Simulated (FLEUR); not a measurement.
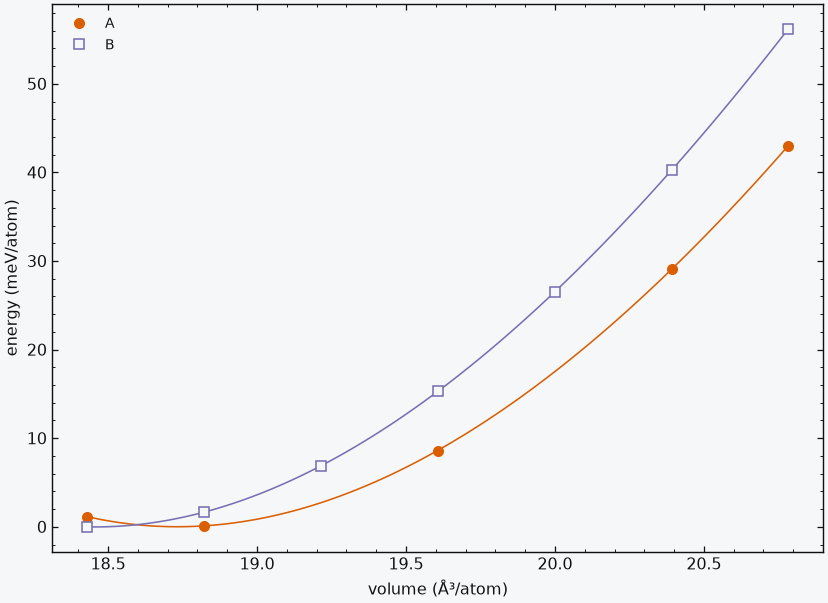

Plotted: energy against volume, with one curve for each functional, for Ge (space group Cmmm). The labels are replaced by letters. In alphabetical order the cases are: PBEsol; r2SCAN.

Method: all-electron LAPW DFT, no spin polarisation; energies at scaled volumes of the given cell, shape and fractions fixed, counted from the fit's minimum, third-order Birch-Murnaghan fit (FLEUR MaX-R8.1 (later development tree)). All runs: no spin polarisation.

```tsv
setting	value
k mesh	11×11×10
occupations	Fermi–Dirac
smearing width	0.05 eV
potentials	all electron
```

Which letter stands for which functional?

Answer. A: r2SCAN; B: PBEsol.

Limits of the calculation: the fit and the printed pressures may not fully agree, or the minimum may lie near the end of the range (PBEsol); the atomic fractions, and in a volume scan the shape, are frozen while scaling, which makes layered, chain and framework solids too stiff.
